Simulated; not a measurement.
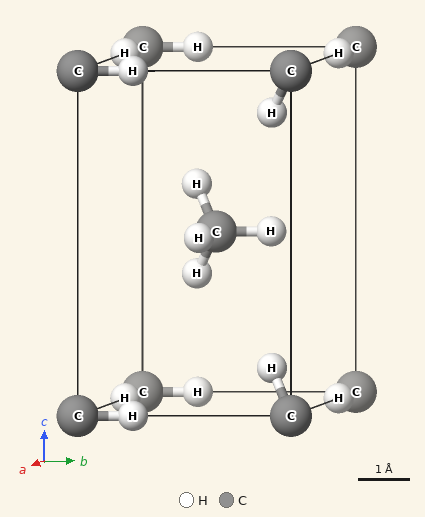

The image is a ball-and-stick drawing of a crystal, viewed slightly off an axis. The frame is the unit cell; atoms at its boundary are shown with their periodic copies.

Cell: a = 4.188 Å, b = 4.240 Å, c = 6.905 Å, α = 90.09°, β = 90.01°, γ = 108.91°.

Sticks join C–H up to 1.37 Å (cut-off distances).

Q: Count the atoms and give the formula.

A: H$_{4}$C. The cell holds 8 H, 2 C, counting shared atoms by their share.

Q: What does the coordination shell of H look like?

A: One C at about 1.1 Å.

Q: What is the coordination of C?

A: Four H in a tetrahedral arrangement at about 1.1 Å.

Q: What kind of network do the bonds form?

A: The bonds build separate H4C groups.

Provenance: a structure listed in the Materials Project. The picture shows the end point of a geometry optimisation with the program, DFT, PBEsol, plane waves, PAW.

Cost: the PBEsol relaxation behind this (10 atoms in its input) took 77 s of wall time on 2 threads of Arm Neoverse V2, with a peak memory of 0.51 GiB. The host was shared, so the time is rough. The program was a development build.
